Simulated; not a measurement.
**Run report: Ge, geometry relaxation (part 2 of 3)**

The same run, continued: Ge (slab, 9 atoms in the cell); DFT PBEsol, scalar-relativistic, plane waves, PAW, no spin polarisation; cutoff 420 eV, 7×5×1 k-mesh, Gaussian smearing of 0.1 eV. The structure derives from an entry of the Crystallography Open Database. The input holds or restrains some coordinates. It belongs to a series of runs on one base structure; here: Ge put at a hollow Ge-Ge-Ge site.

Geometry of the input (Å; fractional positions):
```
4.0134  0.0000  0.0000
0.0000  5.6758  0.0000
0.0000  0.0000  25.0201
Ge 0.5000  0.0000  0.3397
Ge 0.0000  0.2500  0.3397
Ge 0.0000  0.5000  0.4199
Ge 0.5000  0.7500  0.4199
Ge 0.5000  -0.0012  0.5025
Ge 0.0000  0.2512  0.5025
Ge 0.0000  0.5028  0.5819
Ge 0.5000  0.7472  0.5819
Ge 0.0000  -0.0009  0.5795
```

**What the program printed, continued**
```
SCF iter   1: F=—  HF=-38277.645028 eV  |F-HF|=—  |Δ(HF+E_count)|=         —  Δρ=3.19e-3  dr2=4.63e-2  ethr=3.36e-4  p=0.071 e·Å  D=2.27e-2 V/Å  ΔV_dip=-0.57 eV  dr2_dipole=1.59e-3  V_vac-E_F(+/−)=4.20/4.76 eV  ⟨swp⟩=5.3  Hψ=2287  notcnv=0  defer=54
efield: sawtooth ramp at fractional position 0.9408 (handed on by an earlier solve), width 0.0400; the density the first Hamiltonian is built on has a dipole p = 0.071 e·Å; the dipole correction subtracts the counter field D = 2.27e-2 V/Å, which shifts the + side's vacuum level by -0.57 eV against the − side's; the planar-averaged density in the ramp window peaks in size at 9.1e-6 e/Å³
preconditioner: auto → LDOS  [metal: Δε(μ)=0.063 eV  Ē_g=21.904 eV  σ=0.100 eV  W_gap=0.33  n_scr=96 (ndim 8)  ℏωp=17.5 eV  f_vac=0.602  D(μ)=4.23/eV (n_scr^D=14)  β→1.0]
SCF iter   2: F=—  HF=-38277.640859 eV  |F-HF|=—  |Δ(HF+E_count)|=   4.17e-3  Δρ=1.05e-3  dr2=1.82e-2  ethr=3.67e-5  p=0.068 e·Å  D=2.15e-2 V/Å  ΔV_dip=-0.54 eV  dr2_dipole=4.91e-4  V_vac-E_F(+/−)=4.22/4.75 eV  ⟨swp⟩=2.0  Hψ=1874  notcnv=0  defer=70
SCF iter   3: F=—  HF=-38277.637260 eV  |F-HF|=—  |Δ(HF+E_count)|=   3.60e-3  Δρ=3.42e-4  dr2=2.55e-3  ethr=1.44e-5  p=0.077 e·Å  D=2.43e-2 V/Å  ΔV_dip=-0.61 eV  dr2_dipole=4.50e-4  V_vac-E_F(+/−)=4.14/4.75 eV  ⟨swp⟩=2.0  Hψ=1630  notcnv=0  defer=70
SCF iter   4: F=—  HF=-38277.636850 eV  |F-HF|=—  |Δ(HF+E_count)|=   4.10e-4  Δρ=8.48e-5  dr2=1.28e-4  ethr=2.02e-6  p=0.075 e·Å  D=2.38e-2 V/Å  ΔV_dip=-0.60 eV  dr2_dipole=2.85e-5  V_vac-E_F(+/−)=4.15/4.75 eV  ⟨swp⟩=2.1  Hψ=996  notcnv=0  defer=70
SCF iter   5: F=—  HF=-38277.636902 eV  |F-HF|=—  |Δ(HF+E_count)|=   5.21e-5  Δρ=2.76e-5  dr2=8.96e-6  ethr=1.01e-7  p=0.075 e·Å  D=2.38e-2 V/Å  ΔV_dip=-0.60 eV  dr2_dipole=7.91e-7  V_vac-E_F(+/−)=4.15/4.75 eV  ⟨swp⟩=2.0  Hψ=1632  notcnv=0  defer=67
iter 6 did not close the SCF: its close was put off until two iterations running show no level that it waits for move by more than its bar (scf_convergence_deferred on its scf_iter line)
SCF iter   6: F=-38277.636901 eV  HF=-38277.636901 eV  |F-HF|=3.41e-7  |Δ(HF+E_count)|=   1.10e-6  Δρ=6.76e-6  dr2=3.92e-7  ethr=1.95e-9  p=0.075 e·Å  D=2.38e-2 V/Å  ΔV_dip=-0.59 eV  dr2_dipole=1.37e-8  V_vac-E_F(+/−)=4.15/4.75 eV  ⟨swp⟩=18.7  Hψ=9585  notcnv=0
SCF iter   7: F=-38277.636902 eV  HF=-38277.636902 eV  |F-HF|=8.57e-8  |Δ(HF+E_count)|=   4.15e-7  Δρ=2.53e-6  dr2=6.91e-8  ethr=3.11e-10  p=0.075 e·Å  D=2.38e-2 V/Å  ΔV_dip=-0.59 eV  dr2_dipole=9.31e-10  V_vac-E_F(+/−)=4.15/4.75 eV  ⟨swp⟩=10.8  Hψ=6803  notcnv=0
SCF 5 converged in 7 iterations: F = -38277.636902 eV  dr2 = 6.91e-8
relax step   5: F+E_penalty+E_count = -38277.63690162 eV  Δ(F+E_penalty+E_count) = -2.631e-2 eV  max|allowed force component| = 1.334e-1 eV/Å  Δτ_max = 0.2000 Å  (7 SCF iters, dr2 threshold 2.46e-6 eV, accepted)
SCF iter   1: F=—  HF=-38277.643922 eV  |F-HF|=—  |Δ(HF+E_count)|=         —  Δρ=1.37e-3  dr2=7.53e-3  ethr=6.96e-5  p=0.075 e·Å  D=2.38e-2 V/Å  ΔV_dip=-0.59 eV  dr2_dipole=1.40e-4  V_vac-E_F(+/−)=4.16/4.75 eV  ⟨swp⟩=4.1  Hψ=1809  notcnv=0  defer=67
efield: sawtooth ramp at fractional position 0.9408 (handed on by an earlier solve), width 0.0400; the density the first Hamiltonian is built on has a dipole p = 0.075 e·Å; the dipole correction subtracts the counter field D = 2.38e-2 V/Å, which shifts the + side's vacuum level by -0.59 eV against the − side's; the planar-averaged density in the ramp window peaks in size at 1.2e-5 e/Å³
preconditioner: auto → LDOS  [metal: Δε(μ)=0.042 eV  Ē_g=21.909 eV  σ=0.100 eV  W_gap=0.23  n_scr=96 (ndim 8)  ℏωp=17.5 eV  f_vac=0.603  D(μ)=4.16/eV (n_scr^D=14)  β→1.0]
SCF iter   2: F=—  HF=-38277.642723 eV  |F-HF|=—  |Δ(HF+E_count)|=   1.20e-3  Δρ=3.37e-4  dr2=1.24e-3  ethr=5.98e-6  p=0.076 e·Å  D=2.40e-2 V/Å  ΔV_dip=-0.60 eV  dr2_dipole=1.38e-7  V_vac-E_F(+/−)=4.15/4.75 eV  ⟨swp⟩=2.1  Hψ=1823  notcnv=0  defer=62
SCF iter   3: F=—  HF=-38277.642499 eV  |F-HF|=—  |Δ(HF+E_count)|=   2.24e-4  Δρ=1.03e-4  dr2=2.75e-4  ethr=9.84e-7  p=0.076 e·Å  D=2.43e-2 V/Å  ΔV_dip=-0.61 eV  dr2_dipole=5.44e-5  V_vac-E_F(+/−)=4.14/4.75 eV  ⟨swp⟩=2.0  Hψ=1609  notcnv=0  defer=62
SCF iter   4: F=—  HF=-38277.642460 eV  |F-HF|=—  |Δ(HF+E_count)|=   3.96e-5  Δρ=2.87e-5  dr2=9.19e-6  ethr=2.18e-7  p=0.076 e·Å  D=2.41e-2 V/Å  ΔV_dip=-0.60 eV  dr2_dipole=4.32e-7  V_vac-E_F(+/−)=4.14/4.75 eV  ⟨swp⟩=2.1  Hψ=1007  notcnv=0  defer=62
SCF iter   5: F=-38277.642458 eV  HF=-38277.642458 eV  |F-HF|=8.49e-7  |Δ(HF+E_count)|=   1.46e-6  Δρ=9.74e-6  dr2=1.33e-6  ethr=1.27e-9  p=0.076 e·Å  D=2.41e-2 V/Å  ΔV_dip=-0.60 eV  dr2_dipole=3.45e-8  V_vac-E_F(+/−)=4.14/4.75 eV  ⟨swp⟩=18.9  Hψ=9726  notcnv=0
SCF 6 converged in 5 iterations: F = -38277.642458 eV  dr2 = 1.33e-6
relax step   6: F+E_penalty+E_count = -38277.64245751 eV  Δ(F+E_penalty+E_count) = -5.556e-3 eV  max|allowed force component| = 7.652e-2 eV/Å  Δτ_max = 0.0748 Å  (5 SCF iters, dr2 threshold 1.60e-6 eV, accepted)
SCF iter   1: F=—  HF=-38277.643911 eV  |F-HF|=—  |Δ(HF+E_count)|=         —  Δρ=3.97e-4  dr2=7.98e-4  ethr=3.77e-6  p=0.076 e·Å  D=2.41e-2 V/Å  ΔV_dip=-0.60 eV  dr2_dipole=9.08e-5  V_vac-E_F(+/−)=4.14/4.75 eV  ⟨swp⟩=3.8  Hψ=2113  notcnv=0  defer=71
efield: sawtooth ramp at fractional position 0.9408 (handed on by an earlier solve), width 0.0400; the density the first Hamiltonian is built on has a dipole p = 0.076 e·Å; the dipole correction subtracts the counter field D = 2.41e-2 V/Å, which shifts the + side's vacuum level by -0.60 eV against the − side's; the planar-averaged density in the ramp window peaks in size at 1.1e-5 e/Å³
preconditioner: auto → LDOS  [metal: Δε(μ)=0.030 eV  Ē_g=21.909 eV  σ=0.100 eV  W_gap=0.17  n_scr=96 (ndim 8)  ℏωp=17.5 eV  f_vac=0.603  D(μ)=4.20/eV (n_scr^D=14)  β→1.0]
SCF iter   2: F=—  HF=-38277.643895 eV  |F-HF|=—  |Δ(HF+E_count)|=   1.58e-5  Δρ=1.10e-4  dr2=2.17e-4  ethr=6.34e-7  p=0.077 e·Å  D=2.45e-2 V/Å  ΔV_dip=-0.61 eV  dr2_dipole=1.80e-5  V_vac-E_F(+/−)=4.13/4.75 eV  ⟨swp⟩=2.0  Hψ=1811  notcnv=0  defer=71
SCF iter   3: F=—  HF=-38277.643854 eV  |F-HF|=—  |Δ(HF+E_count)|=   4.08e-5  Δρ=3.60e-5  dr2=2.02e-5  ethr=1.72e-7  p=0.077 e·Å  D=2.44e-2 V/Å  ΔV_dip=-0.61 eV  dr2_dipole=5.60e-8  V_vac-E_F(+/−)=4.14/4.75 eV  ⟨swp⟩=2.0  Hψ=1600  notcnv=0  defer=71
SCF iter   4: F=-38277.643849 eV  HF=-38277.643850 eV  |F-HF|=3.58e-7  |Δ(HF+E_count)|=   4.72e-6  Δρ=6.48e-6  dr2=6.72e-7  ethr=1.53e-9  p=0.077 e·Å  D=2.44e-2 V/Å  ΔV_dip=-0.61 eV  dr2_dipole=2.29e-8  V_vac-E_F(+/−)=4.14/4.75 eV  ⟨swp⟩=17.1  Hψ=8349  notcnv=0
SCF 7 converged in 4 iterations: F = -38277.643849 eV  dr2 = 6.72e-7
relax step   7: F+E_penalty+E_count = -38277.64384918 eV  Δ(F+E_penalty+E_count) = -1.392e-3 eV  max|allowed force component| = 2.606e-2 eV/Å  Δτ_max = 0.0196 Å  (4 SCF iters, dr2 threshold 1.93e-6 eV, accepted)
iter 1 solved again at ethr=5.32e-10 eV; its pass at ethr=3.10e-3 eV (dr2=6.70e-7 eV) is discarded
SCF iter   1: F=—  HF=-38277.643820 eV  |F-HF|=—  |Δ(HF+E_count)|=         —  Δρ=6.48e-6  dr2=6.71e-7  ethr=5.32e-10  p=0.077 e·Å  D=2.44e-2 V/Å  ΔV_dip=-0.61 eV  dr2_dipole=2.25e-8  V_vac-E_F(+/−)=4.14/4.75 eV  ⟨swp⟩=1.0  Hψ=2208  notcnv=0
efield: sawtooth ramp at fractional position 0.9408 (handed on by an earlier solve), width 0.0400; the density the first Hamiltonian is built on has a dipole p = 0.077 e·Å; the dipole correction subtracts the counter field D = 2.44e-2 V/Å, which shifts the + side's vacuum level by -0.61 eV against the − side's; the planar-averaged density in the ramp window peaks in size at 1.1e-5 e/Å³
preconditioner: auto → LDOS  [metal: Δε(μ)=0.031 eV  Ē_g=21.907 eV  σ=0.100 eV  W_gap=0.17  n_scr=96 (ndim 8)  ℏωp=17.5 eV  f_vac=0.603  D(μ)=4.18/eV (n_scr^D=14)  β→1.0]
SCF iter   2: F=—  HF=-38277.643850 eV  |F-HF|=—  |Δ(HF+E_count)|=   2.94e-5  Δρ=4.55e-6  dr2=4.02e-7  ethr=5.32e-10  p=0.077 e·Å  D=2.44e-2 V/Å  ΔV_dip=-0.61 eV  dr2_dipole=1.20e-7  V_vac-E_F(+/−)=4.14/4.75 eV  ⟨swp⟩=2.0  Hψ=1599  notcnv=0
SCF iter   3: F=-38277.643850 eV  HF=-38277.643850 eV  |F-HF|=2.97e-8  |Δ(HF+E_count)|=   3.70e-8  Δρ=1.52e-6  dr2=5.83e-8  ethr=7.94e-11  p=0.077 e·Å  D=2.44e-2 V/Å  ΔV_dip=-0.61 eV  dr2_dipole=6.34e-9  V_vac-E_F(+/−)=4.14/4.75 eV  ⟨swp⟩=10.6  Hψ=6919  notcnv=0
SCF 8 converged in 3 iterations: F = -38277.643850 eV  dr2 = 5.83e-8
relax step   8: F+E_penalty+E_count = -38277.64384962 eV  Δ(F+E_penalty+E_count) = -4.456e-7 eV  max|allowed force component| = 2.609e-2 eV/Å  Δτ_max = 0.0000 Å  (3 SCF iters, accepted)
```

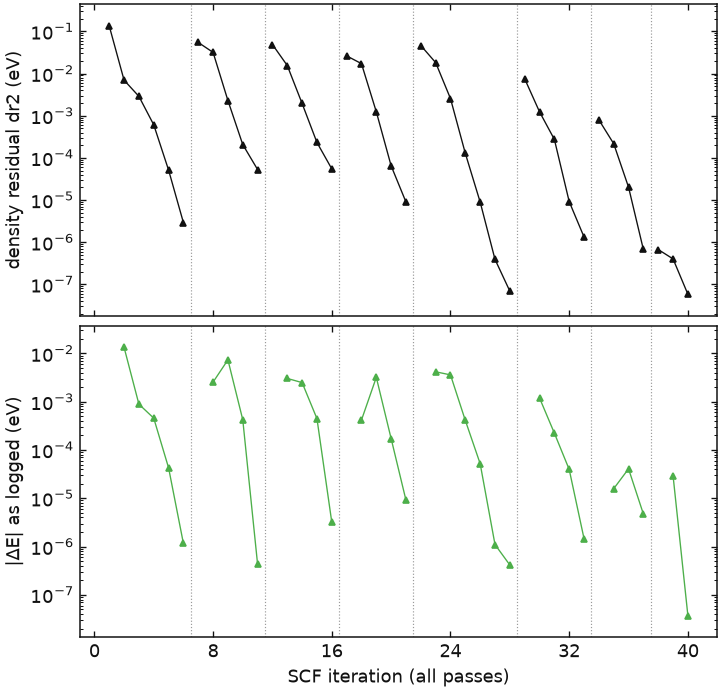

Figure 1. Convergence of the self-consistent field: density residual dr2 and size of the energy change against the SCF iteration. The dotted lines part the SCF passes of the relaxation: geometry steps, rejected trials and re-solves on a re-selected basis. The 8 passes take 3 to 7 iterations each, 40 in all.

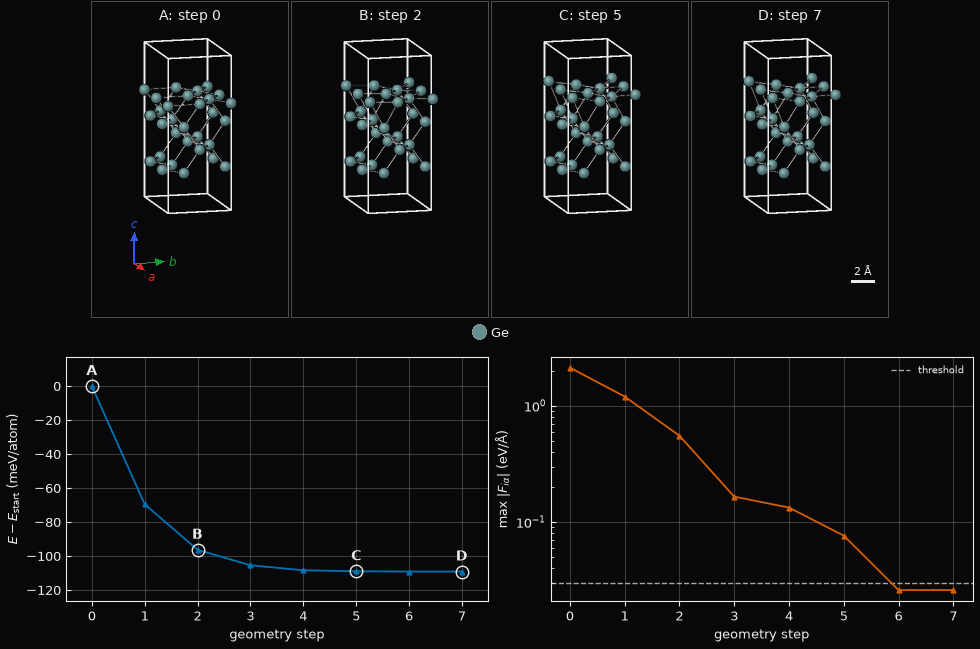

Figure 2. Frames of the restrained relaxation (ball-and-stick view of the 2 × 1 repeat of the cell, with the vacuum cut short, seen slightly off an axis) above the curves, on which the letters mark them (the first geometry is step 0 here and step 1 in the log).

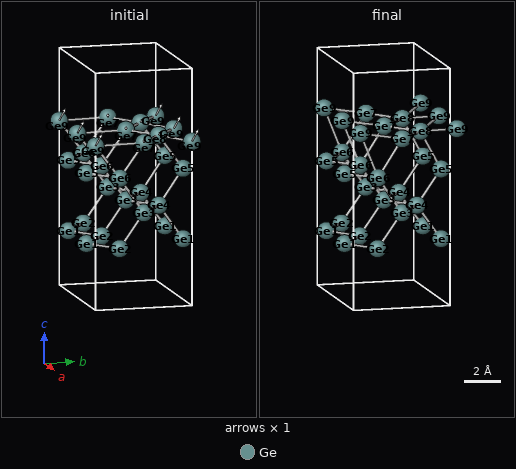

Figure 3. Before (left) and after (right) the restrained relaxation, at one scale (ball-and-stick view of the 2 × 1 repeat of the cell, with the vacuum cut short, seen slightly off an axis). The white arrows give the displacements, at true length. Over 7 geometry steps the energy falls by 109 meV per atom. The largest force component left free by the constraints goes from 2.1 to 0.026 eV/Å. The atom that moves furthest is Ge9 (0.83 Å). The lattice vectors keep their values. Among the contacts that change: Ge6–Ge9 2.401 → 2.817 Å, Ge7–Ge9 2.860 → 2.500 Å, Ge6–Ge7 2.448 → 2.605 Å, Ge8–Ge9 2.465 → 2.607 Å. Among the angles that change: Ge7–Ge6–Ge9 72.3° → 54.7°, Ge6–Ge9–Ge8 111.4° → 94.1°, Ge6–Ge7–Ge9 53.1° → 67.0°. (Atoms are counted from 1 in the order of the input.)

```
SCF converged after 3 iterations
Free energy (F): -38277.643850 eV
Harris-Foulkes:  -38277.643850 eV  (|F-HF|=2.97e-8)
Internal energy: -38277.622971 eV  (E = F + TS)
E sigma→0 (E₀):  -38277.633410 eV
Entropy (-TS):   -0.020879 eV (-2.320 meV/atom)
Fermi energy:    0.063788 eV
Dipole field:    D = 0.024307 V/Å  (p = 0.076560 e·Å, saw-weighted, corrected)
Work function:   Φ+ = 4.1382 eV   Φ− = 4.7464 eV
Levels:          The Fermi level and band energies are counted from a zero that moves with the ramp; work functions are not
--- Per-component energies (eV) ---
  E_band       = -2378.392782
  E_kinetic    = 996.337900
  E_local      = -134454.393235  (includes V_loc(G=0)·N_el)
  E_nonlocal   = 3768.186677
  E_hartree    = 65341.759805
  E_xc         = -671.028132
  E_vxc        = -577.043127  (∫ρ·V_xc dr)
  E_paw        = -17797.824001  (= ΣΔE_a)
  E_vpaw       = -2793.543271  (= ΣTr[D̂ρ^β])
  E_aug_tail   = 0.002717  (compensation charges beyond the density's cutoff)
  E_efield     = 0.000930  (sawtooth field / dipole correction)
  E_vefield    = -1.419304  (∫n·V_field dr)
  E_ewald      = 44531.072942
  E_core_change = 8.261426  (= ΣΔE_core)
  E_smearing   = -0.020879  (= −TS)
  E_closure    = 0.000000  (closes the sum)
  Σ components = -38277.643850   (vs F -38277.643850, Δ=0.00e0)
--- Forces (eV/Å), atoms counted from 1 ---
  atom   1  Ge     0.00000000     0.15667343     0.04008762
  atom   2  Ge     0.00000000    -0.10006583     0.05870115
  atom   3  Ge     0.00000000    -0.14864344    -0.05470264
  atom   4  Ge     0.00000000     0.09544938    -0.03461518
  atom   5  Ge     0.00000000    -0.00963666    -0.01353474
  atom   6  Ge     0.00000000     0.00130204     0.02608558
  atom   7  Ge     0.00000000    -0.00075474    -0.02450459
  atom   8  Ge     0.00000000     0.00871180     0.00355983
  atom   9  Ge     0.00000000    -0.00302435    -0.00106680
  max |Σ_I F_I| component: 1.16e-5 eV/Å
--- Band table (eV; the first three rows and the last of 12) ---
  k-point 0: bands = ["-24.7539", "-24.7314", "-24.7241", "-24.7035", "-24.6873", "-24.5987", "-24.5947", "-24.5946", "-24.5677", "-24.5519", "-24.5308", "-24.5223", "-24.5169", "-24.5126", "-24.5035", "-24.4922", "-24.4807", "-24.4716", "-24.4541", "-24.4470", "-24.4398", "-24.4189", "-24.3986", "-24.3934", "-24.3858", "-24.3795", "-24.3683", "-24.3606", "-24.3387", "-24.3381", "-24.3217", "-24.3192", "-24.2993", "-24.2959", "-24.2543", "-24.2369", "-24.1770", "-24.1526", "-24.1375", "-24.1240", "-24.0771", "-24.0280", "-24.0272", "-24.0166", "-23.9481", "-12.2809", "-11.3691", "-9.8848", "-8.8447", "-8.1059", "-7.1408", "-7.0034", "-5.0568", "-3.8539", "-3.1043", "-2.6606", "-2.2598", "-1.8781", "-1.8705", "-0.7221", "-0.1734", "-0.0980", "0.0696", "0.8036", "1.0152", "1.5220", "1.8866", "1.9615", "2.2637", "2.5283", "3.2999", "3.3930", "3.7028", "4.2794", "4.3245", "4.3647"]
```

The PBEsol relaxation behind this (9 atoms in its input) took 3.5 min of wall time on 2 threads of Arm Neoverse V2, with a peak memory of 1 GiB. Launch command: `dft run input.yaml --threads 2 --pin off --max-ram 5120MiB --backend cpu --events-out ev --progress --plain --runs-dir out`. The host was shared, and the program was a development build.
